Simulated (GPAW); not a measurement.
# FeSi2 (Linzhiite) (P4/mmm) in GPAW: further runs, part 2 of 2

GPAW 26.7.0.

### Step 3. Relaxation of cell and atoms, SCAN, collinear spin, ferromagnetic start

Input file run.py:

```python
from ase.filters import FrechetCellFilter
from ase.io import read, write
from ase.optimize import FIRE
from gpaw import GPAW, PW

atoms = read('FeSi2.xyz')
atoms.set_initial_magnetic_moments([3.0, 0.0, 0.0])

calc = GPAW(mode=PW(600),
            xc='MGGA_X_SCAN+MGGA_C_SCAN',
            kpts={'size': (7, 7, 4), 'gamma': True},
            occupations={'name': 'fermi-dirac', 'width': 0.05},
            nbands=19,
            convergence={'density': 1e-06, 'energy': 1e-06, 'eigenstates': 1e-10},
            maxiter=150,
            txt='gpaw.txt')
atoms.calc = calc
opt = FIRE(FrechetCellFilter(atoms), trajectory='relax.traj', logfile='-')
done = opt.run(fmax=0.02, steps=60)
calc.write('gs.gpw')
write('result.traj', atoms)
print('Converged:', done)
print('Cell:', atoms.cell.cellpar().round(4))
print('Volume:', round(atoms.get_volume(), 4))
print(atoms.get_scaled_positions().round(5))
```

Input file FeSi2.xyz:

```xyz
3
Lattice="2.6840000000 0.0000000000 0.0000000000 0.0000000000 2.6840000000 0.0000000000 0.0000000000 0.0000000000 5.1280000000" Properties=species:S:1:pos:R:3 pbc="T T T"
Fe     0.0000000000      0.0000000000      0.0000000000
Si     1.3420000000      1.3420000000      3.7434400000
Si     1.3420000000      1.3420000000      1.3845600000
```

Potentials or basis: GPAW PAW data sets (gpaw-data 1.2.1), pw.

Launch:

```console
$ OMP_NUM_THREADS=1 python run.py
```

It converged, with:

```yaml
Free_energy: -38.8202 eV
Relaxed_volume: 12.22 Å³/atom
Relaxed_cell: a = 2.686 Å, b = 2.686 Å, c = 5.080 Å, α = 90.00°, β = 90.00°, γ = 90.00°
Space_group_after_relaxing_to_0.05_Å: P4/mmm (No. 123)
Energy_gained_by_relaxing: 2.2 meV/atom
Ionic_steps: 19
Pressure_after_relaxing: 0.1 GPa
Largest_force_after_relaxing: 0.009 eV/Å
Band_gap_on_the_k_mesh: none (metal or under the smearing width)
Net_moment: 0.20 μB per cell
Site_moments: Fe +0.24; Si -0.01 μB
```

Forces in eV/Å, atoms in the order of the input:
```
Fe   0.000  0.000  0.000
Si   0.000  0.000 -0.009
Si   0.000  0.000  0.009
```

Stress tensor (GPa, compression positive):
```
 0.24  0.00  0.00
 0.00  0.24  0.00
 0.00  0.00 -0.07
```

The path:
```csv
step,energy change (eV),largest force (eV/Å),pressure (GPa),volume (Å³)
1,0.0000,0.2080,-1.50,36.94
2,-0.0019,0.1440,-1.33,36.90
3,-0.0043,0.0330,-0.98,36.82
4,-0.0057,0.0872,-0.43,36.71
5,-0.0057,0.1551,0.28,36.59
6,-0.0058,0.1420,0.28,36.59
7,-0.0060,0.1172,0.29,36.60
8,-0.0063,0.0828,0.30,36.60
9,-0.0065,0.0421,0.30,36.61
10,-0.0065,0.0007,0.28,36.62
11,-0.0066,0.0376,0.25,36.64
12,-0.0066,0.0368,0.24,36.64
13,-0.0066,0.0350,0.24,36.64
14,-0.0066,0.0324,0.23,36.64
15,-0.0066,0.0291,0.21,36.64
16,-0.0066,0.0251,0.20,36.64
17,-0.0066,0.0204,0.18,36.65
18,-0.0066,0.0153,0.16,36.65
19,-0.0066,0.0094,0.14,36.65
```

Final structure:
```xyz
3
Lattice="2.6862 0.0000 0.0000 0.0000 2.6862 0.0000 0.0000 0.0000 5.0796" Properties=species:S:1:pos:R:3 pbc="T T T"
Fe    0.0000    0.0000    0.0000
Si    1.3431    1.3431    3.7023
Si    1.3431    1.3431    1.3773
```

Levels at points of the mesh, in eV from the Fermi level:
Spin up:
```csv
k point,band 5,band 6,band 7,band 8,band 9,band 10,band 11,band 12
"(0.00, 0.00, 0.00)",-1.92,-1.78,-1.78,-0.99,4.64,4.64,7.09,7.31
"(0.00, 0.00, 0.50)",-2.47,-1.83,-1.83,-0.99,2.60,5.83,5.83,6.51
```
Spin down:
```
           k point  band 5  band 6  band 7  band 8  band 9  band 10  band 11  band 12
(0.00, 0.00, 0.00)   -1.63   -1.63   -1.60   -0.95    4.66     4.66     7.11     7.40
(0.00, 0.00, 0.50)   -2.53   -1.68   -1.68   -0.95    2.87     5.85     5.85     6.42
```

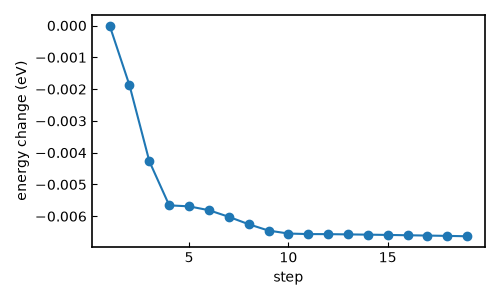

Energy along the run.

Caveat: each step starts from the last one's moments, so a moment once lost doesn't come back; later steps reuse the first step's grids; the PAW data sets were made with another functional, which shifts forces and pressure a little.

### Step 4. Relaxation of cell and atoms, PBEsol, collinear spin, ferromagnetic start

Input file run.py:

```python
from ase.filters import FrechetCellFilter
from ase.io import read, write
from ase.optimize import BFGS
from gpaw import GPAW, PW, setup_paths

setup_paths.insert(0, '.')

atoms = read('FeSi2.cif')
atoms.set_initial_magnetic_moments([3.0, 0.0, 0.0])

calc = GPAW(mode=PW(600),
            xc='PBEsol',
            kpts={'size': (7, 7, 4), 'gamma': True},
            occupations={'name': 'fermi-dirac', 'width': 0.05},
            nbands=19,
            convergence={'density': 1e-06, 'energy': 1e-06, 'eigenstates': 1e-10},
            maxiter=150,
            txt='gpaw.txt')
atoms.calc = calc
opt = BFGS(FrechetCellFilter(atoms), trajectory='relax.traj', logfile='-')
done = opt.run(fmax=0.05, steps=40)
calc.write('gs.gpw')
write('result.traj', atoms)
print('Converged:', done)
print('Cell:', atoms.cell.cellpar().round(4))
print('Volume:', round(atoms.get_volume(), 4))
print(atoms.get_scaled_positions().round(5))
```

Input file FeSi2.cif:

```cif
data_FeSi2
_cell_length_a 2.68400000
_cell_length_b 2.68400000
_cell_length_c 5.12800000
_cell_angle_alpha 90.00000000
_cell_angle_beta 90.00000000
_cell_angle_gamma 90.00000000
_space_group_name_H-M_alt 'P1'
_space_group_name_Hall 'P 1'
_space_group_IT_number 1
loop_
_space_group_symop_operation_xyz
'x,y,z'
loop_
_atom_site_label
_atom_site_type_symbol
_atom_site_symmetry_multiplicity
_atom_site_Wyckoff_symbol
_atom_site_fract_x
_atom_site_fract_y
_atom_site_fract_z
_atom_site_occupancy
Fe1 Fe 1 a 0.0000000000 0.0000000000 0.0000000000 1
Si1 Si 1 a 0.5000000000 0.5000000000 0.7300000000 1
Si2 Si 1 a 0.5000000000 0.5000000000 0.2700000000 1
```

Potentials or basis: PAW data sets generated in the run's folder for this functional, pw.

Launch:

```console
$ gpaw-setup -f PBEsol Fe Si
$ OMP_NUM_THREADS=1 python run.py
```

The run converged. Its results:

```yaml
Free_energy: -22.6179 eV
Relaxed_volume: 12.34 Å³/atom
Relaxed_cell: a = 2.689 Å, b = 2.689 Å, c = 5.120 Å, α = 90.00°, β = 90.00°, γ = 90.00°
Space_group_after_relaxing_to_0.05_Å: P4/mmm (No. 123)
Energy_gained_by_relaxing: 1.9 meV/atom
Ionic_steps: 4
Pressure_after_relaxing: 0.0 GPa
Largest_force_after_relaxing: 0.019 eV/Å
Band_gap_on_the_k_mesh: none (metal or under the smearing width)
Net_moment: 0.13 μB per cell
Site_moments: Fe +0.14; Si -0.00 μB
```

Forces on the atoms (eV/Å):
```
Fe   0.000  0.000  0.000
Si   0.000  0.000  0.019
Si   0.000  0.000 -0.019
```

Stress tensor (GPa, compression positive):
```
 0.29  0.00  0.00
 0.00  0.29  0.00
 0.00  0.00 -0.61
```

Step by step:
```tsv
step	energy change (eV)	largest force (eV/Å)	pressure (GPa)	volume (Å³)
1	0.0000	0.3959	0.87	36.94
2	-0.0039	0.2100	0.44	36.98
3	-0.0056	0.0201	-0.02	37.02
4	-0.0057	0.0187	-0.01	37.02
```

Final structure:
```
Fe Si
1.0
     2.68880    0.00000    0.00000
     0.00000    2.68880    0.00000
     0.00000    0.00000    5.12020
Fe Si
1 2
Cartesian
  0.0000 0.0000 0.0000
  1.3444 1.3444 3.7255
  1.3444 1.3444 1.3947
```

Levels at points of the mesh, in eV from the Fermi level:
Spin up:
```
           k point  band 5  band 6  band 7  band 8  band 9  band 10  band 11  band 12
(0.00, 0.00, 0.00)   -1.73   -1.53   -1.53   -0.64    4.49     4.49     6.52     7.06
(0.00, 0.00, 0.50)   -2.43   -1.58   -1.58   -0.64    2.47     5.67     5.67     6.31
```
Spin down:
```tsv
k point	band 6	band 7	band 8	band 9	band 10	band 11
(0.00, 0.00, 0.00)	-1.45	-1.45	-0.56	4.49	4.49	6.52
(0.00, 0.00, 0.50)	-1.49	-1.49	-0.56	2.56	5.66	5.66
```

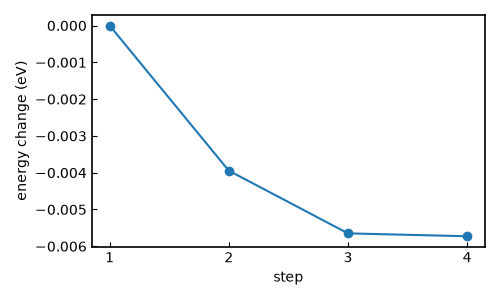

Energy along the run.

Caveat: each step starts from the last one's moments, so a moment once lost doesn't come back; later steps reuse the first step's grids.

### Step 5. Relaxation of cell and atoms, OLYP+D4, collinear spin, ferromagnetic start, target pressure -2 GPa, at which the enthalpy is minimised

Input file run.py:

```python
from ase.calculators.mixing import SumCalculator
from ase.filters import FrechetCellFilter
from ase.io import read, write
from ase.optimize import LBFGS
from ase.units import GPa
from dftd4.ase import DFTD4
from gpaw import GPAW, PW, setup_paths

setup_paths.insert(0, '.')

atoms = read('POSCAR')
atoms.set_initial_magnetic_moments([3.0, 0.0, 0.0])

calc = GPAW(mode=PW(600),
            xc='GGA_X_OPTX+GGA_C_LYP',
            kpts={'size': (7, 7, 4), 'gamma': True},
            occupations={'name': 'fermi-dirac', 'width': 0.05},
            nbands=19,
            convergence={'density': 1e-05, 'energy': 1e-05},
            eigensolver='davidson',
            maxiter=150,
            txt='gpaw.txt')
atoms.calc = SumCalculator([calc, DFTD4(method='olyp')])
opt = LBFGS(FrechetCellFilter(atoms, scalar_pressure=-2 * GPa), trajectory='relax.traj', logfile='-')
done = opt.run(fmax=0.05, steps=40)
calc.write('gs.gpw')
write('result.traj', atoms)
print('Converged:', done)
print('Cell:', atoms.cell.cellpar().round(4))
print('Volume:', round(atoms.get_volume(), 4))
print(atoms.get_scaled_positions().round(5))
```

Input file POSCAR:

```
FeSi2
1.0
    2.6840000000      0.0000000000      0.0000000000
    0.0000000000      2.6840000000      0.0000000000
    0.0000000000      0.0000000000      5.1280000000
Fe Si
1 2
Direct
    0.0000000000      0.0000000000      0.0000000000
    0.5000000000      0.5000000000      0.7300000000
    0.5000000000      0.5000000000      0.2700000000
```

Launch:

```console
$ gpaw-setup -f GGA_X_OPTX+GGA_C_LYP Fe Si
$ OMP_NUM_THREADS=1 python run.py
```

The run converged. Its results:

| Property | Result |
| --- | --- |
| Free energy | -22.7144 eV |
| Relaxed volume | 11.71 Å³/atom |
| Relaxed cell | a = 2.638 Å, b = 2.638 Å, c = 5.047 Å, α = 90.00°, β = 90.00°, γ = 90.00° |
| Space group after relaxing (to 0.05 Å) | P4/mmm (No. 123) |
| Energy change on relaxing (the enthalpy is what falls) | -29.2 meV/atom |
| Ionic steps | 7 |
| Pressure after relaxing | -1.7 GPa |
| Largest force after relaxing | 0.029 eV/Å |
| Band gap on the k mesh | none (metal or under the smearing width) |
| Net moment | 0.12 μB per cell |
| Site moments | Fe +0.13; Si -0.00 μB |
| Dispersion energy per atom | -1.161 eV |

Forces in eV/Å, atoms in the order of the input:
```
Fe   0.000  0.000  0.000
Si   0.000  0.000 -0.029
Si   0.000  0.000  0.029
```

Stress tensor (GPa, compression positive):
```
-1.91  0.00  0.00
 0.00 -1.91  0.00
 0.00  0.00 -1.38
```

The path:
```csv
step,energy change (eV),largest force (eV/Å),pressure (GPa),volume (Å³)
1,0.0000,0.5647,-11.01,36.94
2,-0.0308,0.3530,-9.51,36.58
3,-0.0815,0.3179,-2.96,35.30
4,-0.0839,0.1281,-2.95,35.32
5,-0.0865,0.0227,-2.14,35.20
6,-0.0871,0.0330,-1.93,35.16
7,-0.0877,0.0290,-1.73,35.12
```

Final structure:
```xyz
3
Lattice="2.6377 0.0000 0.0000 0.0000 2.6377 0.0000 0.0000 0.0000 5.0475" Properties=species:S:1:pos:R:3 pbc="T T T"
Fe    0.0000    0.0000    0.0000
Si    1.3189    1.3189    3.6619
Si    1.3189    1.3189    1.3856
```

Levels at points of the mesh, in eV from the Fermi level:
Spin up:
```csv
k point,band 6,band 7,band 8,band 9,band 10,band 11
"(0.00, 0.00, 0.00)",-1.59,-1.59,-0.66,4.88,4.88,6.76
"(0.00, 0.00, 0.50)",-1.64,-1.64,-0.66,2.64,6.17,6.17
```
Spin down:
```tsv
k point	band 4	band 5	band 6	band 7	band 8	band 9	band 10	band 11	band 12	band 13
(0.00, 0.00, 0.00)	-3.62	-1.76	-1.50	-1.50	-0.56	4.87	4.87	6.75	7.12	8.08
(0.00, 0.00, 0.50)	-3.60	-2.61	-1.55	-1.55	-0.56	2.74	6.16	6.16	6.24	6.97
```

Caveat: each step starts from the last one's moments, so a moment once lost doesn't come back; later steps reuse the first step's grids; pairwise dispersion overbinds metals, which lowers pressure and volume.

### Step 6. Overview

```tsv
level	potentials or basis	cell	optimizer	fmax	max steps	eigensolver	target pressure	gap on the mesh (eV)	pressure (GPa)	moment (μB)	relaxed volume (Å³/atom)	largest force (eV/Å)
SCAN	GPAW PAW data sets (gpaw-data 1.2.1), pw	relaxed	FIRE	0.02 eV/Å	60	-	-	none	0.1	0.20	12.22	0.01
PBEsol	PAW data sets generated in the run's folder for this functional, pw	relaxed	BFGS	0.05 eV/Å	40	-	-	none	0.0	0.13	12.34	0.02
OLYP+D4	PAW data sets generated in the run's folder for this functional, pw	relaxed to -2 GPa	LBFGS	0.05 eV/Å	40	davidson	-2 GPa	none	-1.7	0.12	-	0.03
```

Alike in all rows: task relaxation of cell and atoms; spin collinear, ferromagnetic start; k mesh 7 × 7 × 4; cutoff (eV) 600; smearing fermi-dirac 0.05 eV.

Caveats: each step starts from the last one's moments, so a moment once lost doesn't come back; later steps reuse the first step's grids; the PAW data sets were made with another functional, which shifts forces and pressure a little (some runs); pairwise dispersion overbinds metals, which lowers pressure and volume (some runs).

Total energies depend on the potentials used, so only differences within one code and one set of settings carry meaning.
